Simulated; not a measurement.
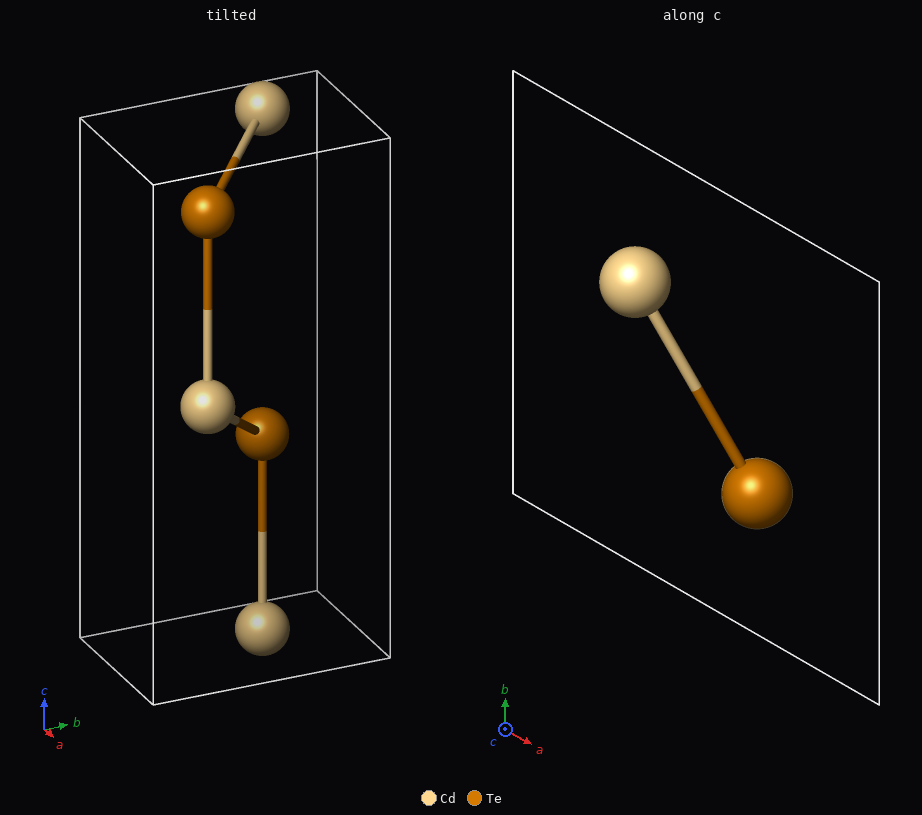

The structure above is drawn in ball-and-stick style and viewed slightly off an axis and along the c axis. The edges of the conventional unit cell are marked.

Bonding distances used: Cd–Te up to 3.56 Å (cut-off distances).

### Read off the composition.

CdTe. The cell holds 2 Cd, 2 Te, counting shared atoms by their share.

### Give the crystal system and centring.

Primitive hexagonal.

### State the space group and its number.

P6_3mc (No. 186), with Cd on 2b and Te on 2b.

### To which structure type does it belong?

Wurtzite.

### What extended units do the bonds make?

The bonds build a three-dimensional framework.

The model was built from a structure listed in the Materials Project. What is shown is the relaxed result from DFT, r2SCAN+rVV10, plane waves, PAW.

The r2SCAN+rVV10 relaxation behind this (4 atoms in its input) took 43 s of wall time on 2 threads of AMD EPYC 7R13 (Zen 3), with a peak memory of 1.1 GiB. The host was shared with other jobs. The program was a development build.
